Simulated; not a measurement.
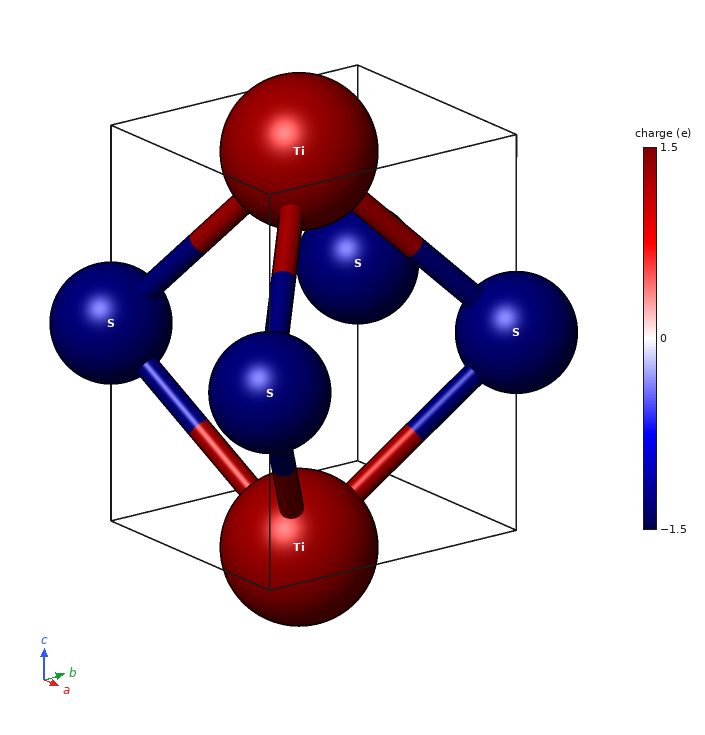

Structure drawing (ball-and-stick), viewed slightly off an axis. The wireframe shows the simulation cell. The atoms of this TiS cell are coloured by their Bader charge.

Setup: unnamed code, DFT PBE, scalar-relativistic, plane waves, PAW; a cutoff energy of 420 eV, the zone sampled with 18×18×18 points, Gaussian smearing of 0.1 eV, no spin polarisation.

> Which atoms are positive and which negative?

Most positive: Ti; most negative: S. Charges: about Ti +1.3 e; S -1.3 e.

It goes back to a structure listed in the Materials Project. Earlier steps of the study may have refined or changed the cell and positions. A calculation with the program used it as input.

Time and hardware: the PBE single point behind this (2 atoms in its input) took 52 s of wall time on one thread of Intel Xeon at 2.7 GHz, with a peak memory of 0.49 GiB. The host was shared with other jobs. The program was a development build.
